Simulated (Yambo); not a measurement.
System: zincblende GaN, space group F-43m (No. 216), 2 atoms in the primitive cell; cubic a = 4.507 Å. Starting point: PBE, PseudoDojo 0.4.1 SR PBE standard, no spin polarisation, no spin-orbit coupling, 6×6×6 k mesh, 1143 eV cutoff, fixed occupations (Yambo 5.3.0). Many-body step: G0W0 with frequency dependence of W plasmon pole, bands in the response 89, bands in the self-energy 89, cutoff of the response matrix 12 Ry and cutoff of exchange and Vxc 84 Ry.

In PBE the smallest gap over these k points is 1.76 eV, with direct gaps of 1.76 eV at Γ.

> What does G0W0 give?

Over the k points that were corrected, the smallest gap goes from 1.76 eV in PBE (direct at Γ) to 2.26 eV in G0W0 (direct at Γ), a change of +0.50 eV (+29 %). The quasiparticle weight (renormalisation factor) lies between 0.79 and 0.82 for the top filled and first empty levels.

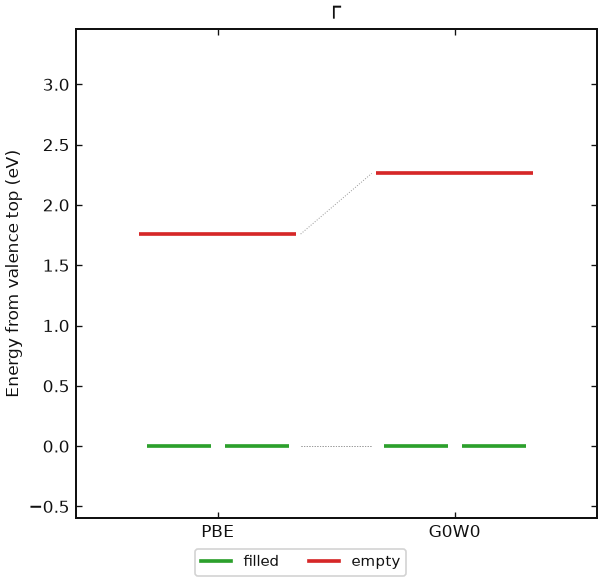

Levels at Γ in PBE and in G0W0, each set counted from its own valence top. Only the states that were corrected are drawn, so degenerate partners can be missing.

| k point | PBE direct gap (eV) | G0W0 direct gap (eV) |
| --- | --- | --- |
| Γ | 1.76 | 2.26 |

The potentials hold a filled d shell without the s and p states of that shell, which can shift GW gaps by tenths of an eV, either way. The k mesh is thin for GW. The usual form of GaN is wurtzite. Bands, cutoffs and mesh are finite, so these values aren't at the basis limit.

Time and hardware: the Yambo run behind this (2 atoms in its input) needed 5.5 min of wall time on one thread of Arm Neoverse V2. The host was shared, so the time is rough. The ground-state run before it isn't counted.
